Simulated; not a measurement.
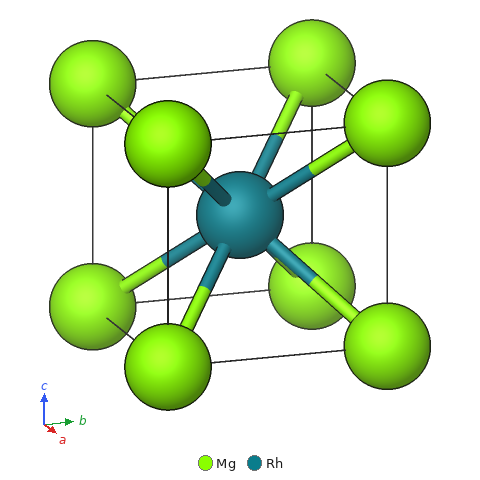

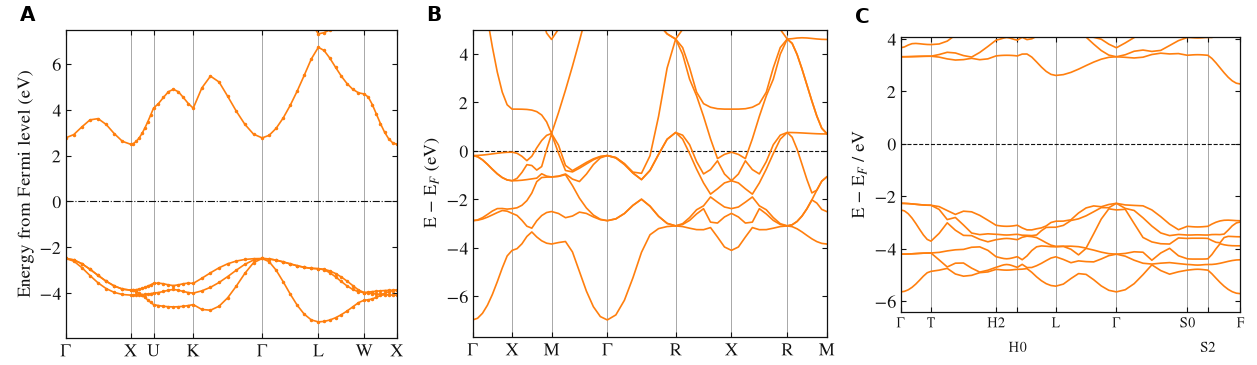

The first picture shows a structure, the second three computed band structures of different materials (energies from the Fermi level, put mid-gap where there is a gap). The structure was calculated with DFT, PBE, PAW with the program's default frozen-core files, scalar-relativistic, no spin polarisation.

### Which plot belongs to the structure shown?

B. The structure is MgRh, space group Pm-3m (No. 221), 2 atoms in the cell, and the calculation gives a metal. The others: A is Li$_{2}$O, space group Fm-3m (No. 225), 3 atoms in the cell (PBE, gap 5.0 eV); C is NaScO$_{2}$, space group R-3m, 4 atoms in the cell (r2SCAN, gap 4.5 eV).

Timing: 3 timed runs behind this (inputs of 2 to 4 atoms) took 7.5 to 57 s of wall time each, on one thread (processor not recorded). The program was a development build.
